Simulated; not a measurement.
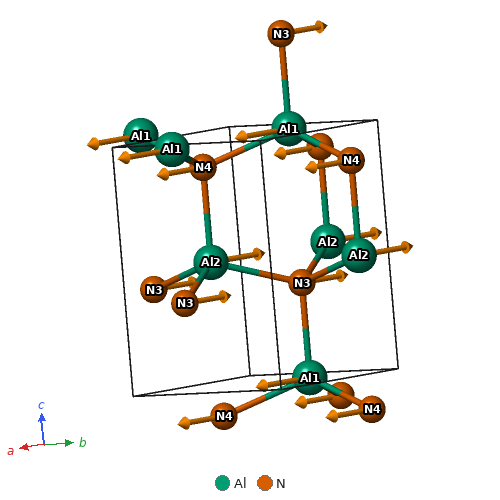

The system is AlN (P6_3mc, No. 186; 4 atoms in the cell); the picture shows the reference structure; orange arrows give the pattern of the mode. 
- The energy is mapped over a normal mode and a strain (zone-centre modes of the 4-atom cell of this scan) (x along [1 0 0], y along [1 2 0], z along [0 0 1] of the conventional cell).
- First axis: amplitude of mode 4 (237 cm⁻¹), largest displacement in the unstrained cell. Second axis: equal normal strain along x, y and z.
- Nothing is relaxed (the pattern is fixed in fractional coordinates).
- The scan uses a 7 × 7 grid; 28 points were computed and 21 follow by symmetry.
- Points are written as (first, second).
- All energies are given in meV per cell relative to the lowest grid point.
- These are results of DFT PBE, scalar-relativistic, plane waves, PAW, not measurements. Settings: cutoff 520 eV, k-mesh 9×9×6 in the order of the run's cell vectors, gaussian smearing 0.05 eV, no spin polarisation.

Its coordinates:

```yaml
crystal:
  lattice:
    - [3.12989, 0.00000, 0.00000]
    - [-1.56494, 2.71056, 0.00000]
    - [0.00000, 0.00000, 5.01696]
  atoms:
    - { symbol: Al, position: [0.33333, 0.66667, 0.00173] }
    - { symbol: Al, position: [0.66667, 0.33333, 0.50173] }
    - { symbol: N, position: [0.33333, 0.66667, 0.38327] }
    - { symbol: N, position: [0.66667, 0.33333, 0.88327] }
```

Range: amplitude of mode 4 (237 cm⁻¹), largest displacement in the unstrained cell from −0.088 to 0.088 Å; equal normal strain along x, y and z from −2.50 to 2.50 %.

Question: What will the energy surface look like?

Answer: The lowest grid point is at (0.000 Å, 0.00 %). No other kind of well shows on this grid. The highest grid point, (−0.088 Å, −2.50 %), lies 212 meV above the lowest. The gap on the k-mesh is 4.0 eV at the lowest point and runs from 3.3 to 4.7 eV over the map.

```
second ↓, first →  −0.088  −0.059  −0.029  0.000  0.029  0.059  0.088
             2.50     198     163     142    135    142    163    198
             1.67     124      90      69     62     69     90    124
             0.83      77      43      22     16     22     43     77
             0.00      60      27       7      0      7     27     60
            −0.83      76      43      23     16     23     43     76
            −1.67     126      94      74     68     74     94    126
            −2.50     212     181     162    156    162    181    212
```

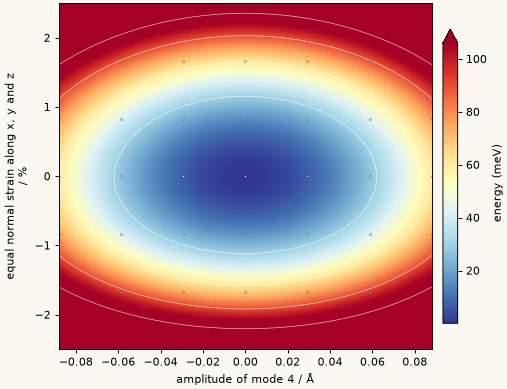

In the figure: a smooth colour map with a few white contour lines, dots at the grid points, one colour for all values above the top of the scale. Between grid points the surface is interpolated.

Each point was launched as `dft run input.yaml --threads 1 --pin off --max-ram 2048MiB --backend cpu --events-out ev --progress --plain --runs-dir out`. The whole map (28 points run) took 7.3 min on 1 thread of Arm Neoverse N1 (shared host).

PAW datasets: the set soft_1.
